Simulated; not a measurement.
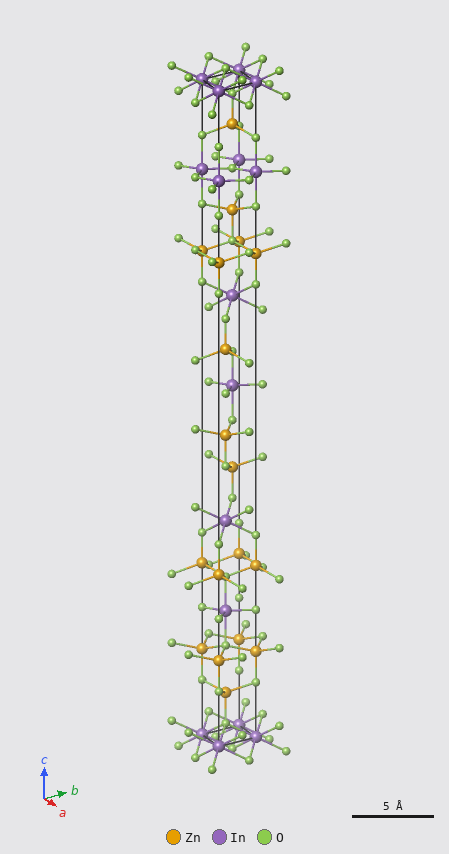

Ball-and-stick representation of a periodic structure, projected slightly off an axis. The wireframe shows the conventional unit cell. Some neighbours outside the box are added.

Zn₃In₂O₆, space group R3m (No. 160), a = 3.41 Å, b = 3.41 Å, c = 41.65 Å, α = 90.00°, β = 90.00°, γ = 120.00°.

Run with an electronic-structure code, DFT, PBEsol, plane waves, PAW and these settings: plane waves up to 420 eV, k-points about 0.36 Å⁻¹ apart, no spin polarisation.

What does the calculation say: metal or gapped?

A semiconductor at this level, with a gap of 0.57 eV, direct.

What value of the electronic dielectric constant results?

ε∞ averages 5.4.

The structure comes from a structure listed in the Materials Project. Earlier steps of the study, as a rule a relaxation of our own, may have changed the cell and positions, so they can lie some per cent off the listed ones. It was run through an electronic-structure code as a DFT input.

The PBEsol phonon run behind this needed 2.5 min (wall time) on one NVIDIA H100 GPU, with 2 threads of AMD EPYC 7R13 (Zen 3). The host was shared, and the program was a development build.
